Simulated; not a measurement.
## Run report: NiGe2, band-structure calculation (part 2 of 2)

The same run, continued: NiGe2 (Cmce, 12 atoms in the cell); DFT r2SCAN, scalar-relativistic, plane waves, PAW, no spin polarisation; cutoff 500 eV, 8×8×8 k-mesh, Gaussian smearing of 0.1 eV. The structure comes from a database or a generator, so it may or may not be a known phase.

Geometry of the input (Å; fractional positions):
```
5.4659  -2.9043  0.0000
5.4659  2.9043  0.0000
0.0000  0.0000  5.8023
Ni 0.6154  0.6154  0.0000
Ni 0.8846  0.8846  0.5000
Ni 0.3846  0.3846  0.0000
Ni 0.1154  0.1154  0.5000
Ge 0.3453  0.6547  0.3436
Ge 0.1547  0.8453  0.8436
Ge 0.8453  0.1547  0.1564
Ge 0.6547  0.3453  0.6564
Ge 0.5013  0.9987  0.2500
Ge 0.9987  0.5013  0.7500
Ge 0.4987  0.0013  0.7500
Ge 0.0013  0.4987  0.2500
```

Output, continued
```
  k-point 2: bands = ["-93.6823", "-93.6823", "-93.6774", "-93.6774", "-52.6354", "-52.6354", "-52.6302", "-52.6302", "-52.6183", "-52.6183", "-52.6132", "-52.6131", "-52.6129", "-52.6128", "-52.5601", "-52.5601", "-12.0770", "-12.0623", "-12.0256", "-12.0147", "-12.0072", "-12.0069", "-12.0009", "-11.9857", "-11.9765", "-11.9737", "-11.9733", "-11.9708", "-11.9697", "-11.9629", "-11.9629", "-11.9603", "-11.9570", "-11.9553", "-11.9380", "-11.9298", "-11.9261", "-11.9245", "-11.9224", "-11.9215", "-11.9211", "-11.9167", "-11.9122", "-11.9059", "-11.8979", "-11.8918", "-11.8889", "-11.8883", "-11.8850", "-11.8820", "-11.8688", "-11.8627", "-11.8625", "-11.8522", "-11.8504", "-11.8328", "0.0324", "2.2127", "3.9587", "4.5688", "4.9247", "4.9363", "6.0672", "6.3417", "6.8465", "7.6525", "7.7994", "8.1082", "8.8829", "8.8940", "9.1717", "9.8923", "10.1736", "10.1938", "10.4301", "10.4736", "10.7385", "10.9489", "11.0201", "11.1294", "11.1442", "11.3021", "11.3187", "11.5559", "11.6978", "11.7929", "11.9640", "11.9802", "11.9847", "12.3242", "12.5756", "13.6878", "13.7733", "13.8497", "14.5724", "15.5703", "16.1404", "16.5158", "16.8624", "17.1870", "17.9400", "18.6563", "18.8683", "18.9385", "19.3126", "19.5421", "20.0722", "20.2701", "20.4680", "20.9404", "21.0097", "21.5492", "21.9975", "22.2473", "22.7454", "23.1587", "23.5703", "24.0521", "24.2667", "24.5927", "24.8170", "25.1568"]
  k-point 104: bands = ["-93.6823", "-93.6823", "-93.6774", "-93.6774", "-52.6354", "-52.6354", "-52.6302", "-52.6302", "-52.6183", "-52.6183", "-52.6131", "-52.6131", "-52.6128", "-52.6128", "-52.5602", "-52.5602", "-12.0693", "-12.0693", "-12.0188", "-12.0188", "-11.9924", "-11.9924", "-11.9879", "-11.9879", "-11.9815", "-11.9815", "-11.9798", "-11.9798", "-11.9643", "-11.9643", "-11.9624", "-11.9624", "-11.9479", "-11.9479", "-11.9425", "-11.9425", "-11.9260", "-11.9260", "-11.9158", "-11.9158", "-11.9084", "-11.9084", "-11.9077", "-11.9077", "-11.8967", "-11.8967", "-11.8911", "-11.8911", "-11.8870", "-11.8870", "-11.8853", "-11.8853", "-11.8592", "-11.8592", "-11.8373", "-11.8373", "2.0087", "2.0087", "2.2079", "2.2079", "4.2521", "4.2521", "6.6340", "6.6340", "7.7718", "7.7718", "9.4010", "9.4010", "9.6102", "9.6102", "10.1235", "10.1235", "10.5470", "10.5470", "10.7324", "10.7324", "10.8712", "10.8712", "10.9101", "10.9101", "11.4064", "11.4064", "11.4219", "11.4219", "11.5144", "11.5144", "12.6661", "12.6661", "12.6824", "12.6824", "12.7646", "12.7646", "13.2870", "13.2870", "14.3685", "14.3685", "15.1831", "15.1831", "15.6788", "15.6788", "16.4823", "16.4823", "17.9101", "17.9101", "18.5780", "18.5780", "20.1340", "20.1340", "21.0257", "21.0257", "21.9433", "21.9433", "22.6911", "22.6911", "23.2069", "23.2069", "23.8306", "23.8306", "24.3261", "24.3261", "24.5023", "24.5023"]
--- Löwdin populations: 12 sites ---
  site symbol       q [e]
     0     Ni     17.4596
     1     Ni     17.4596
     2     Ni     17.4596
     3     Ni     17.4596
     4     Ge     14.1739
     5     Ge     14.1739
     6     Ge     14.1739
     7     Ge     14.1739
     8     Ge     14.1613
     9     Ge     14.1613
    10     Ge     14.1613
    11     Ge     14.1613
  spilling = 0.004462 (of n_electrons = 184.000000)
```

File populations.tsv
```
# site	symbol	l	j	q
# orbitals = lowdin
# n_electrons = 184.000000
# spilling = 0.004462
0	Ni	0_3S	-	1.989510
0	Ni	0_4S	-	0.547233
0	Ni	1_3P	-	5.995635
0	Ni	2_3D	-	8.927230
1	Ni	0_3S	-	1.989510
1	Ni	0_4S	-	0.547233
1	Ni	1_3P	-	5.995635
1	Ni	2_3D	-	8.927230
2	Ni	0_3S	-	1.989510
2	Ni	0_4S	-	0.547233
2	Ni	1_3P	-	5.995635
2	Ni	2_3D	-	8.927230
3	Ni	0_3S	-	1.989510
3	Ni	0_4S	-	0.547233
3	Ni	1_3P	-	5.995635
3	Ni	2_3D	-	8.927230
4	Ge	0_4S	-	1.521726
4	Ge	1_4P	-	2.654362
4	Ge	2_3D	-	9.997774
5	Ge	0_4S	-	1.521726
5	Ge	1_4P	-	2.654362
5	Ge	2_3D	-	9.997774
6	Ge	0_4S	-	1.521726
6	Ge	1_4P	-	2.654362
6	Ge	2_3D	-	9.997774
7	Ge	0_4S	-	1.521726
7	Ge	1_4P	-	2.654362
7	Ge	2_3D	-	9.997774
8	Ge	0_4S	-	1.539952
8	Ge	1_4P	-	2.623273
8	Ge	2_3D	-	9.998067
9	Ge	0_4S	-	1.539952
9	Ge	1_4P	-	2.623273
9	Ge	2_3D	-	9.998067
10	Ge	0_4S	-	1.539952
10	Ge	1_4P	-	2.623273
10	Ge	2_3D	-	9.998067
11	Ge	0_4S	-	1.539952
11	Ge	1_4P	-	2.623273
11	Ge	2_3D	-	9.998067
```

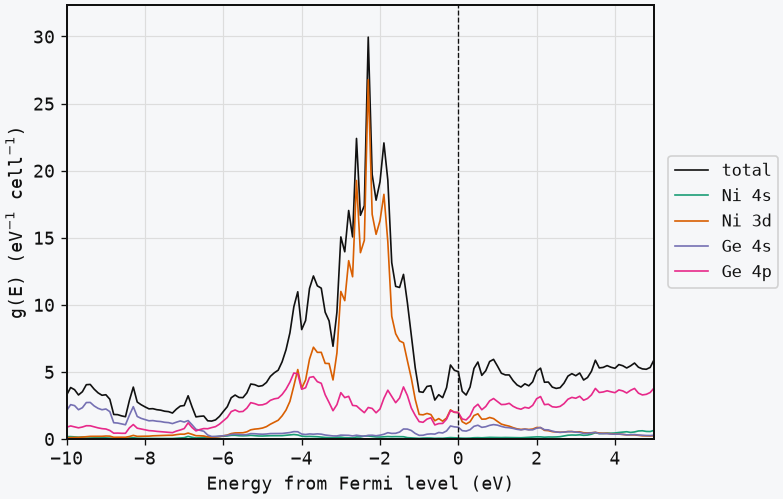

Fig. 1: Density of states (projected on Löwdin-orthogonalised atomic shells), with energies from the Fermi level. There are states at the Fermi level: a metal at this level of theory.

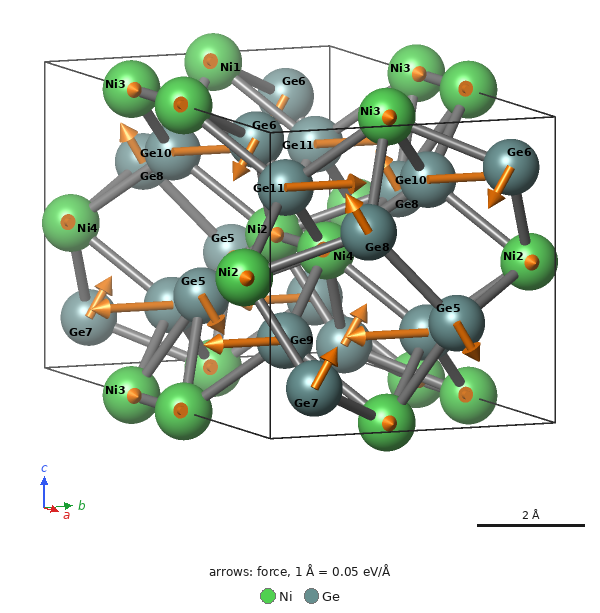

Fig. 2: Forces on the atoms as orange arrows (ball-and-stick view of the cell 2 times as large as that of the calculation, set on its symmetry axes, seen slightly off an axis; atoms are numbered from 1 in the order of the input). The largest act on Ge9, Ge10, Ge11, Ge12 (0.08 eV/Å); Ge5, Ge6, Ge7, Ge8 (0.05 eV/Å). The geometry is not a stationary point of this energy.

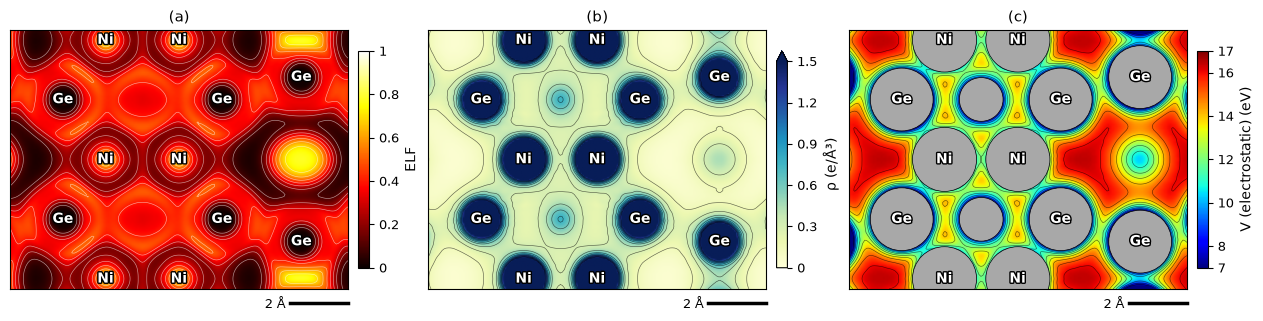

Fig. 3: (a) electron localisation function; (b) valence pseudo-density; (c) electrostatic potential (local pseudopotential plus Hartree) felt by an electron on the (011) plane of the conventional cell. Grey discs, where drawn, cover atomic cores. The section cuts through Ni and Ge sites. Ni–Ge (2.53 Å): the density is about 0.35 e/Å³ at the midpoint; the ELF is about 0.45 at the midpoint, which marks metallic bonding. Ni–Ni (2.52 Å): ρ is about 0.31 e/Å³ halfway; the ELF is about 0.25 at the midpoint; no localised pair between them. Away from the nuclei the density in this plane falls to 0.04 e/Å³ at its lowest. The strong features right at Ni lie inside the PAW spheres (semicore, d or f shells) and say nothing about bonding. Outside the cores the potential energy rises away from the atoms and is highest about 2.1 Å from the nearest atoms; outside the discs it spans about 9 eV, and its zero is arbitrary. The fields are those of the smooth PAW valence density.

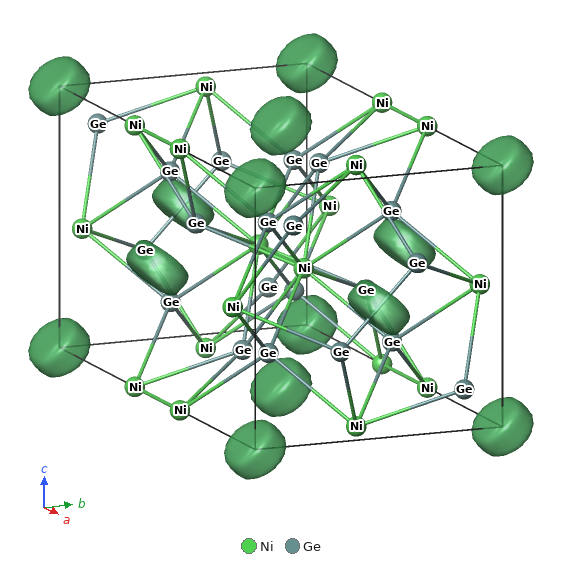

Fig. 4: Isosurface of the ELF at 0.55 (green), seen at an oblique angle. Only the valence region is drawn (cores and ρ < 0.01 e/Å³ removed). Sticks mark near contacts. The outline is the cell set on symmetry axes. The ELF exceeds this value in four regions between bonded Ge–Ge atoms (shared pairs), counted in one cell of 24 atoms. Ni–Ni (2.52 Å): the ELF is about 0.25 at the midpoint; no shared electron pair.

Summary

```csv
quantity,value
outcome,converged
space group (tolerance 0.01 Å),Cmce (64)
electrons treated,184
free energy,−57805.3702 eV
Fermi energy,13.554 eV
gap on the k-point mesh,none (metallic)
pressure,−4.29 GPa
largest force (length of the vector),0.083 eV/Å
wall time,94 s (CPU time 6.2 min)
peak memory,3.8 GiB
```

The run has no spin polarisation, so a magnetic state may lie lower.

Hardware used: 4 threads of Intel Xeon 6975P-C (Granite Rapids). The host was shared with other jobs. The program was a development build.
